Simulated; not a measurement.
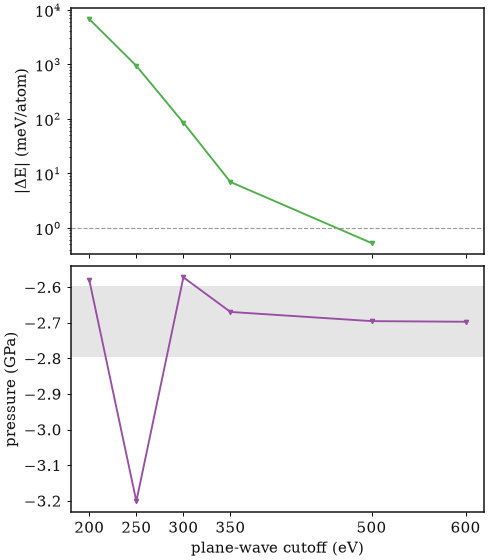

Convergence test: the plane-wave cutoff (density cutoff scaled with it) is varied and all else is held.
The run: InGaAs$_{2}$ (P1, 4 atoms in the cell), by DFT r2SCAN, scalar-relativistic, plane waves, PAW; 8×8×8 k-mesh, Gaussian smearing of 0.1 eV.
ΔE is the free energy less its value at the largest setting, 600 eV.
Dashed lines or grey bands mark the tolerance: 1 meV/atom and 0.1 GPa.
The pressure holds the program's Pulay correction for the finite basis; without it, low cutoffs would be much further off.
The atoms sit off their equilibrium sites.

**What is enough for the free energy to 1 meV/atom?**

The free energy is within 1 meV/atom of the largest setting's value from 500 eV on. It is off by 6800 meV/atom at 200 eV, 85 meV/atom at 300 eV and 7 meV/atom at 350 eV (always above it). The smaller bases give higher energies, which fall towards the limit as the basis grows.

**How does the pressure behave (tolerance 0.1 GPa)?**

The pressure is within 0.1 GPa of the largest setting's value from 350 eV on. It is −2.58 GPa at 200 eV, −3.20 GPa at 250 eV, −2.57 GPa at 300 eV and −2.70 GPa at 600 eV.

Run times: 6 timed runs behind this (r2SCAN single point; inputs of 4 atoms) took 21 to 86 s of wall time each (median 39 s), on one thread of AMD EPYC 9R45 (Zen 5). Launch command: `dft run input.yaml --threads 1 --pin off --max-ram 2560MiB --backend cpu --events-out ev --progress --plain --runs-dir out`. The hosts were shared, so the times are rough. The program was a development build.
